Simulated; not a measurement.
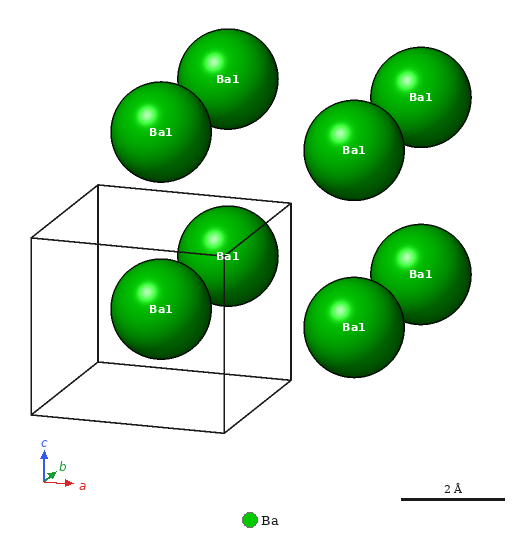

This is a symmetric starting cell of Ba. The picture is a spheres-only view of the cell of the calculation, repeated 2 × 2 × 2 with one cell outlined, seen slightly off an axis.

Method: DFT PBE, scalar-relativistic, plane waves, PAW. Set-up: plane-wave cutoff 420 eV; k-point mesh 10 × 10 × 10; occupations gaussian; smearing width 0.1 eV; no spin polarisation.

Change: The cell is strained by −4.6 % along c and +4.4 % across it (volume +3.9 %), the atoms keeping their fractional coordinates. No relaxation follows. The starting cell wasn't computed here and needn't be at equilibrium, so pressure and forces aren't due to the change alone.

Q: Predict the response.

A: Among the bonded contacts that change: Ba–Ba 4.000 → 4.174 Å, Ba–Ba 3.606 → 3.439 Å. The space group stays P4/mmm (No. 123). The pressure is 0.5 GPa (not all of it need come from the change, since the unchanged cell can be under pressure at this level too). The principal stresses (compression positive) are 5.4 GPa along c and −1.9 GPa across it. All forces vanish by symmetry.

The changed structure in the same view:

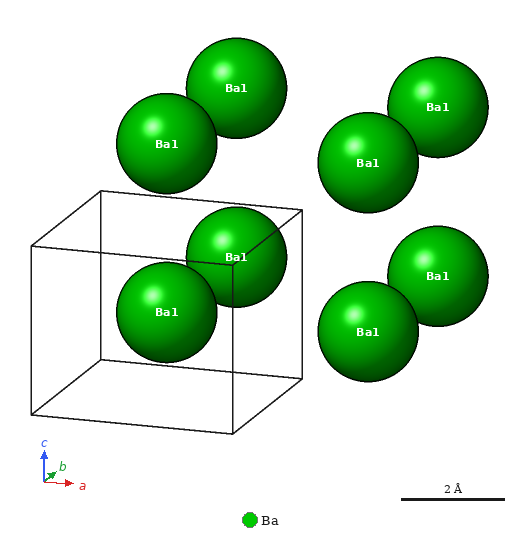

Timing: the PBE single point behind this took 9.4 s (wall time) on one thread (processor not recorded). The command was `dft run input.yaml --threads 1 --pin off --max-ram 1331MiB --backend cpu --events-out ev --progress --plain --runs-dir out`. The program was a development build.
